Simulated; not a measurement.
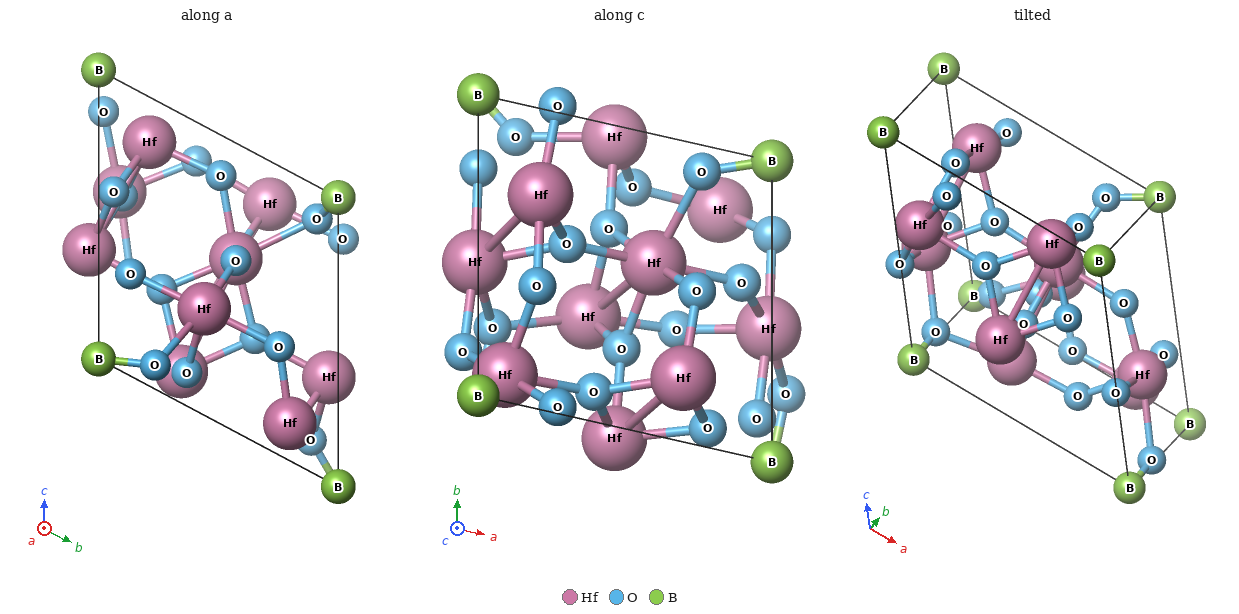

Ball-and-stick drawing of the structure, looking along the a axis, along the c axis and slightly off an axis. Lines trace the edges of the simulation cell.

- It has the composition Hf8BO16.
- The structure is triclinic, space group P1.
- Counting shared atoms by their share gives 8 Hf, 1 B, 16 O, or 25 atoms.

Provenance: a structure listed in the Materials Project, repeated into a supercell with a point defect put in. The atoms were relaxed in a fixed cell with the program, DFT PBEsol, scalar-relativistic, plane waves, PAW.

Run time: a run of the PBEsol relaxation behind this needed 5.1 min of wall time on 4 threads of Intel Xeon Platinum 8259CL (Skylake/Cascade Lake). Shared host; development build.
